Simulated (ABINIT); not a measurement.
Optical-spectrum calculation, with input and output: NaMgF3 (part 2 of 2)

Continued. System: NaMgF3 (Pm-3m, 5 atoms in the cell). Method: Kohn-Sham DFT of a periodic cell, PBEsol, PseudoDojo NC SR PBEsol v0.4.1 standard, no spin polarisation (ABINIT 10.8.3); cutoff 1034.03 eV, 8×8×8 k-mesh, fixed occupations. The structure derives from a Materials Project entry.

Geometry of the input (Å; fractional positions):
```
3.9508  0.0000  0.0000
0.0000  3.9508  0.0000
0.0000  0.0000  3.9508
Mg 0.5000  0.5000  0.5000
Na 0.0000  0.0000  0.0000
F  0.0000  0.5000  0.5000
F  0.5000  0.0000  0.5000
F  0.5000  0.5000  0.0000
```

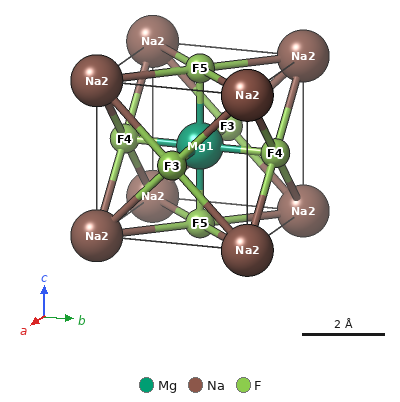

**Figure 1.** The input geometry (ball-and-stick view of the cell of the calculation, seen slightly off an axis; atoms are numbered from 1 in the order of the input).

What the program printed, continued
```
--- !ResultsGS
iteration_state: {dtset: 1, }
comment   : Summary of ground state results
lattice_vectors:
- [  7.4660037,   0.0000000,   0.0000000, ]
- [  0.0000000,   7.4660037,   0.0000000, ]
- [  0.0000000,   0.0000000,   7.4660037, ]
lattice_lengths: [   7.46600,    7.46600,    7.46600, ]
lattice_angles: [ 90.000,  90.000,  90.000, ] # degrees, (23, 13, 12)
lattice_volume:   4.1616409E+02
convergence: {deltae: -1.543E-11, res2:  5.641E-14, residm:  2.522E-17, diffor: null, }
etotal    :  -1.78943329E+02
entropy   :   0.00000000E+00
fermie    :  -2.96040769E-02
cartesian_stress_tensor: # hartree/bohr^3
- [  1.13625149E-04,   0.00000000E+00,   0.00000000E+00, ]
- [  0.00000000E+00,   1.13625149E-04,   0.00000000E+00, ]
- [  0.00000000E+00,   0.00000000E+00,   1.13625149E-04, ]
pressure_GPa:  -3.3430E+00
xred      :
- [  5.0000E-01,   5.0000E-01,   5.0000E-01, Mg]
- [  0.0000E+00,   0.0000E+00,   0.0000E+00, Na]
- [  0.0000E+00,   5.0000E-01,   5.0000E-01,  F]
- [  5.0000E-01,   0.0000E+00,   5.0000E-01,  F]
- [  5.0000E-01,   5.0000E-01,   0.0000E+00,  F]
cartesian_forces: # hartree/bohr
- [ -0.00000000E+00,  -0.00000000E+00,  -0.00000000E+00, ]
- [ -0.00000000E+00,  -0.00000000E+00,  -0.00000000E+00, ]
- [ -0.00000000E+00,  -0.00000000E+00,  -0.00000000E+00, ]
- [ -0.00000000E+00,  -0.00000000E+00,  -0.00000000E+00, ]
- [ -0.00000000E+00,  -0.00000000E+00,  -0.00000000E+00, ]
force_length_stats: {min:   0.00000000E+00, max:   0.00000000E+00, mean:   0.00000000E+00, }
...

 Integrated electronic density in atomic spheres:
 ------------------------------------------------
 Atom  Sphere_radius  Integrated_density
    1        2.00000          8.41049097
    2        2.00000          7.89997749
    3        2.00000          7.07006177
    4        2.00000          7.07006177
    5        2.00000          7.07006177
================================================================================

 ----iterations are completed or convergence reached----

 Mean square residual over all n,k,spin=   23.923E-19; max=  25.219E-18
 reduced coordinates (array xred) for    5 atoms
       0.500000000000      0.500000000000      0.500000000000
       0.000000000000      0.000000000000      0.000000000000
       0.000000000000      0.500000000000      0.500000000000
       0.500000000000      0.000000000000      0.500000000000
       0.500000000000      0.500000000000      0.000000000000
 rms dE/dt=  0.0000E+00; max dE/dt=  0.0000E+00; dE/dt below (all hartree)
    1       0.000000000000      0.000000000000      0.000000000000
    2       0.000000000000      0.000000000000      0.000000000000
    3       0.000000000000      0.000000000000      0.000000000000
    4       0.000000000000      0.000000000000      0.000000000000
    5       0.000000000000      0.000000000000      0.000000000000

 cartesian coordinates (angstrom) at end:
    1      1.97541950000000     1.97541950000000     1.97541950000000
    2      0.00000000000000     0.00000000000000     0.00000000000000
    3      0.00000000000000     1.97541950000000     1.97541950000000
    4      1.97541950000000     0.00000000000000     1.97541950000000
    5      1.97541950000000     1.97541950000000     0.00000000000000

 cartesian forces (hartree/bohr) at end:
    1     -0.00000000000000    -0.00000000000000    -0.00000000000000
    2     -0.00000000000000    -0.00000000000000    -0.00000000000000
    3     -0.00000000000000    -0.00000000000000    -0.00000000000000
    4     -0.00000000000000    -0.00000000000000    -0.00000000000000
    5     -0.00000000000000    -0.00000000000000    -0.00000000000000
 frms,max,avg= 0.0000000E+00 0.0000000E+00   0.000E+00  0.000E+00  0.000E+00 h/b

 cartesian forces (eV/Angstrom) at end:
    1     -0.00000000000000    -0.00000000000000    -0.00000000000000
    2     -0.00000000000000    -0.00000000000000    -0.00000000000000
    3     -0.00000000000000    -0.00000000000000    -0.00000000000000
    4     -0.00000000000000    -0.00000000000000    -0.00000000000000
    5     -0.00000000000000    -0.00000000000000    -0.00000000000000
 frms,max,avg= 0.0000000E+00 0.0000000E+00   0.000E+00  0.000E+00  0.000E+00 e/A
 length scales=  7.466003677555  7.466003677555  7.466003677555 bohr
              =  3.950839000000  3.950839000000  3.950839000000 angstroms
 Fermi (or HOMO) energy (hartree) =  -0.02960   Average Vxc (hartree)=  -0.34688
 Eigenvalues (hartree) for nkpt=  20  k points:
 kpt#   1, nband= 20, wtk=  0.01563, kpt=  0.0625  0.0625  0.0625 (reduced coord)
  -2.61167   -1.79367   -1.39807   -1.39807   -1.39807   -0.76910   -0.76734   -0.76734
  -0.76431   -0.73889   -0.73889   -0.12720   -0.12384   -0.12384   -0.05394   -0.05394
  -0.05127   -0.05014   -0.04552   -0.04552
 prteigrs : prtvol=0 or 1, do not print more k-points.

--- !EnergyTerms
iteration_state     : {dtset: 1, }
comment             : Components of total free energy in Hartree
kinetic             :  1.10382110002254E+02
hartree             :  6.01755354516623E+01
xc                  : -3.09787241287909E+01
Ewald energy        : -1.00905929746381E+02
psp_core            :  3.19164374277444E+00
local_psp           : -1.79874001353782E+02
non_local_psp       : -4.09339627979014E+01
total_energy        : -1.78943328830164E+02
total_energy_eV     : -4.86929603693917E+03
band_energy         : -2.77272751595124E+01
...

 Cartesian components of stress tensor (hartree/bohr^3)
  sigma(1 1)=  1.13625149E-04  sigma(3 2)=  0.00000000E+00
  sigma(2 2)=  1.13625149E-04  sigma(3 1)=  0.00000000E+00
  sigma(3 3)=  1.13625149E-04  sigma(2 1)=  0.00000000E+00

-Cartesian components of stress tensor (GPa)         [Pressure= -3.3430E+00 GPa]
- sigma(1 1)=  3.34296729E+00  sigma(3 2)=  0.00000000E+00
- sigma(2 2)=  3.34296729E+00  sigma(3 1)=  0.00000000E+00
- sigma(3 3)=  3.34296729E+00  sigma(2 1)=  0.00000000E+00

================================================================================
== DATASET  2 ==================================================================

--- !DatasetInfo
iteration_state: {dtset: 2, }
dimensions: {natom: 5, nkpt: 20, mband: 30, nsppol: 1, nspinor: 1, nspden: 1, mpw: 4674, }
cutoff_energies: {ecut:  38.0, pawecutdg:  -1.0, }
electrons: {nelect:   4.00000000E+01, charge:   0.00000000E+00, occopt:   1.00000000E+00, tsmear:   1.00000000E-02, }
meta: {optdriver: 0, ionmov: 0, optcell: 0, iscf: -2, paral_kgb: 0, }
...

 mkfilename : getden/=0, take file _DEN from output of DATASET   1.

 Real(R)+Recip(G) space primitive vectors, cartesian coordinates (Bohr,Bohr^-1):
 R(1)=  7.4660037  0.0000000  0.0000000  G(1)=  0.1339405  0.0000000  0.0000000
 R(2)=  0.0000000  7.4660037  0.0000000  G(2)=  0.0000000  0.1339405  0.0000000
 R(3)=  0.0000000  0.0000000  7.4660037  G(3)=  0.0000000  0.0000000  0.1339405
 Unit cell volume ucvol=  4.1616409E+02 bohr^3
 Angles (23,13,12)=  9.00000000E+01  9.00000000E+01  9.00000000E+01 degrees

 getcut: wavevector=  0.0000  0.0000  0.0000  ngfft=  45  45  45
         ecut(hartree)=     38.000   => boxcut(ratio)=   2.12377
--------------------------------------------------------------------------------

================================================================================
 Non-SCF case, kpt    1 (  0.06250  0.06250  0.06250), residuals and eigenvalues=
  7.67E-13  7.45E-13  1.05E-13  5.83E-13  7.57E-14  3.35E-13  3.37E-13  2.98E-13
  5.76E-13  7.45E-13  5.70E-13  7.17E-13  6.86E-13  2.73E-13  5.85E-13  3.91E-13
  7.61E-13  1.91E-13  5.99E-13  2.76E-13  7.13E-13  4.04E-13  3.50E-13  2.83E-13
  7.82E-13  6.95E-13  5.96E-13  2.78E-13  3.09E-13  4.57E-13
 -2.6117E+00 -1.7937E+00 -1.3981E+00 -1.3981E+00 -1.3981E+00 -7.6910E-01
 -7.6734E-01 -7.6734E-01 -7.6431E-01 -7.3889E-01 -7.3889E-01 -1.2720E-01
 -1.2384E-01 -1.2384E-01 -5.3938E-02 -5.3938E-02 -5.1265E-02 -5.0143E-02
 -4.5522E-02 -4.5522E-02  1.9424E-01  4.5514E-01  4.5782E-01  4.5782E-01
  5.3178E-01  5.4225E-01  5.4225E-01  5.6674E-01  5.6674E-01  5.6865E-01
 prteigrs : prtvol=0 or 1, do not print more k-points.

--- !ResultsGS
iteration_state: {dtset: 2, }
comment   : Summary of ground state results
lattice_vectors:
- [  7.4660037,   0.0000000,   0.0000000, ]
- [  0.0000000,   7.4660037,   0.0000000, ]
- [  0.0000000,   0.0000000,   7.4660037, ]
lattice_lengths: [   7.46600,    7.46600,    7.46600, ]
lattice_angles: [ 90.000,  90.000,  90.000, ] # degrees, (23, 13, 12)
lattice_volume:   4.1616409E+02
convergence: {deltae:  0.000E+00, res2:  0.000E+00, residm:  9.983E-13, diffor:  0.000E+00, }
etotal    :  -1.78943329E+02
entropy   :   0.00000000E+00
fermie    :  -2.96040769E-02
cartesian_stress_tensor: null
pressure_GPa: null
xred      :
- [  5.0000E-01,   5.0000E-01,   5.0000E-01, Mg]
- [  0.0000E+00,   0.0000E+00,   0.0000E+00, Na]
- [  0.0000E+00,   5.0000E-01,   5.0000E-01,  F]
- [  5.0000E-01,   0.0000E+00,   5.0000E-01,  F]
- [  5.0000E-01,   5.0000E-01,   0.0000E+00,  F]
cartesian_forces: null
force_length_stats: {min: null, max: null, mean: null, }
...

 Integrated electronic density in atomic spheres:
 ------------------------------------------------
 Atom  Sphere_radius  Integrated_density
    1        2.00000          8.41049097
    2        2.00000          7.89997749
    3        2.00000          7.07006177
    4        2.00000          7.07006177
    5        2.00000          7.07006177
================================================================================

 ----iterations are completed or convergence reached----

 Mean square residual over all n,k,spin=   43.673E-14; max=  99.834E-14
 reduced coordinates (array xred) for    5 atoms
       0.500000000000      0.500000000000      0.500000000000
       0.000000000000      0.000000000000      0.000000000000
       0.000000000000      0.500000000000      0.500000000000
       0.500000000000      0.000000000000      0.500000000000
       0.500000000000      0.500000000000      0.000000000000

 cartesian coordinates (angstrom) at end:
    1      1.97541950000000     1.97541950000000     1.97541950000000
    2      0.00000000000000     0.00000000000000     0.00000000000000
    3      0.00000000000000     1.97541950000000     1.97541950000000
    4      1.97541950000000     0.00000000000000     1.97541950000000
    5      1.97541950000000     1.97541950000000     0.00000000000000
 length scales=  7.466003677555  7.466003677555  7.466003677555 bohr
              =  3.950839000000  3.950839000000  3.950839000000 angstroms
 Eigenvalues (hartree) for nkpt=  20  k points:
 kpt#   1, nband= 30, wtk=  0.01563, kpt=  0.0625  0.0625  0.0625 (reduced coord)
  -2.61167   -1.79367   -1.39807   -1.39807   -1.39807   -0.76910   -0.76734   -0.76734
  -0.76431   -0.73889   -0.73889   -0.12720   -0.12384   -0.12384   -0.05394   -0.05394
  -0.05127   -0.05014   -0.04552   -0.04552    0.19424    0.45514    0.45782    0.45782
   0.53178    0.54225    0.54225    0.56674    0.56674    0.56865
 prteigrs : prtvol=0 or 1, do not print more k-points.

================================================================================
== DATASET  3 ==================================================================

--- !DatasetInfo
iteration_state: {dtset: 3, }
dimensions: {natom: 5, nkpt: 20, mband: 26, nsppol: 1, nspinor: 1, nspden: 1, mpw: 4674, }
cutoff_energies: {ecut:  38.0, pawecutdg:  -1.0, }
electrons: {nelect:   4.00000000E+01, charge:   0.00000000E+00, occopt:   1.00000000E+00, tsmear:   1.00000000E-02, }
meta: {optdriver: 8, wfk_task: 7, }
...

 mkfilename : getwfk/=0, take file _WFK from output of DATASET   2.

--------------------------------------------------------------------------------

 Computation of velocity matrix elements (DDK)

 Parameters extracted from the Abinit header:
    ecut:     38.0
    nkpt:    512
    mband:   30
    nsppol:  1
    nspinor: 1
    useylm:  0
    inclvkb: 2
    bmin: 1, bmax: 30
    Computing diagonal and off-diagonal matrix elements
    Between band index bmin: 1, bmax: 30

== END DATASET(S) ==============================================================
================================================================================

 -outvars: echo values of variables after computation  --------
            acell      7.4660036776E+00  7.4660036776E+00  7.4660036776E+00 Bohr
           etotal1    -1.7894332883E+02
           etotal3     0.0000000000E+00
            fcart1    -0.0000000000E+00 -0.0000000000E+00 -0.0000000000E+00
                      -0.0000000000E+00 -0.0000000000E+00 -0.0000000000E+00
                      -0.0000000000E+00 -0.0000000000E+00 -0.0000000000E+00
                      -0.0000000000E+00 -0.0000000000E+00 -0.0000000000E+00
                      -0.0000000000E+00 -0.0000000000E+00 -0.0000000000E+00
            fcart3     0.0000000000E+00  0.0000000000E+00  0.0000000000E+00
                       0.0000000000E+00  0.0000000000E+00  0.0000000000E+00
                       0.0000000000E+00  0.0000000000E+00  0.0000000000E+00
                       0.0000000000E+00  0.0000000000E+00  0.0000000000E+00
                       0.0000000000E+00  0.0000000000E+00  0.0000000000E+00
           strten1     1.1362514866E-04  1.1362514866E-04  1.1362514866E-04
                       0.0000000000E+00  0.0000000000E+00  0.0000000000E+00
           strten3     0.0000000000E+00  0.0000000000E+00  0.0000000000E+00
                       0.0000000000E+00  0.0000000000E+00  0.0000000000E+00
           xangst      1.9754195000E+00  1.9754195000E+00  1.9754195000E+00
                       0.0000000000E+00  0.0000000000E+00  0.0000000000E+00
                       0.0000000000E+00  1.9754195000E+00  1.9754195000E+00
                       1.9754195000E+00  0.0000000000E+00  1.9754195000E+00
                       1.9754195000E+00  1.9754195000E+00  0.0000000000E+00
             xred      5.0000000000E-01  5.0000000000E-01  5.0000000000E-01
                       0.0000000000E+00  0.0000000000E+00  0.0000000000E+00
                       0.0000000000E+00  5.0000000000E-01  5.0000000000E-01
                       5.0000000000E-01  0.0000000000E+00  5.0000000000E-01
                       5.0000000000E-01  5.0000000000E-01  0.0000000000E+00
 Calculation completed.
```

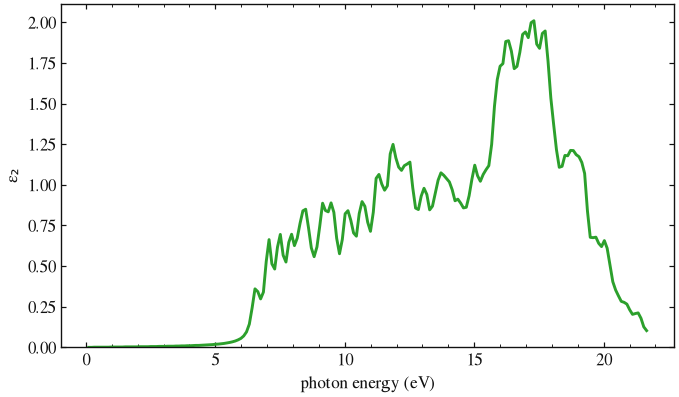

**Figure 2.** Imaginary part of the dielectric function (first component that the program prints). The highest peak, 2.0, lies at 17.31 eV.

Key numbers

| quantity | value |
| --- | --- |
| outcome | converged |
| space group (tolerance 0.01 Å) | Pm-3m (221) |
| electrons treated | 40 |
| free energy | −4869.2960 eV |
| Fermi energy of the self-consistent step | −0.806 eV |
| pressure | −3.34 GPa |
| largest force (length of the vector) | under 0.001 eV/Å |
| wall time | 2.8 min |
| peak memory | 1.2 GiB |

Remarks

Points of doubt noted for this run: cutoff too low for stress.

Hardware used: one thread of Arm Neoverse V2. The host was shared with other jobs.
